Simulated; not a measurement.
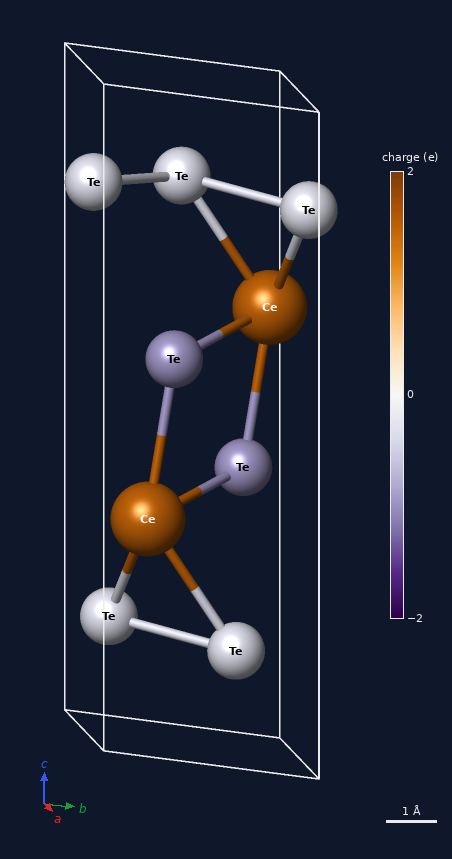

Ball-and-stick representation of a periodic structure, projected slightly off an axis. The outline marks the cell (the run's own, in a reduced setting). The atoms of this CeTe3 cell are coloured by their Bader charge.

All computed values are from DFT PBE, scalar-relativistic, plane waves, PAW. Settings: plane-wave cutoff 420 eV, k-points about 0.24 Å⁻¹ apart, Gaussian smearing of 0.05 eV, no spin polarisation (a spin-restricted run, not always the ground state).

Q: Interpret the colouring.

A: Most positive: Ce; most negative: Te. Charges: about Ce +1.5 e; Te -1.0 to -0.3 e.

It goes back to a structure as deposited in the Crystallography Open Database. Earlier steps of the study may have refined or changed the cell and positions. A calculation with the program used it as input.

The PBE single point behind this (8 atoms in its input) took 2.8 min on 4 threads of Intel Xeon Platinum 8375C (Ice Lake), with a peak memory of 3.2 GiB. The host was shared with other jobs. The program was a development build.
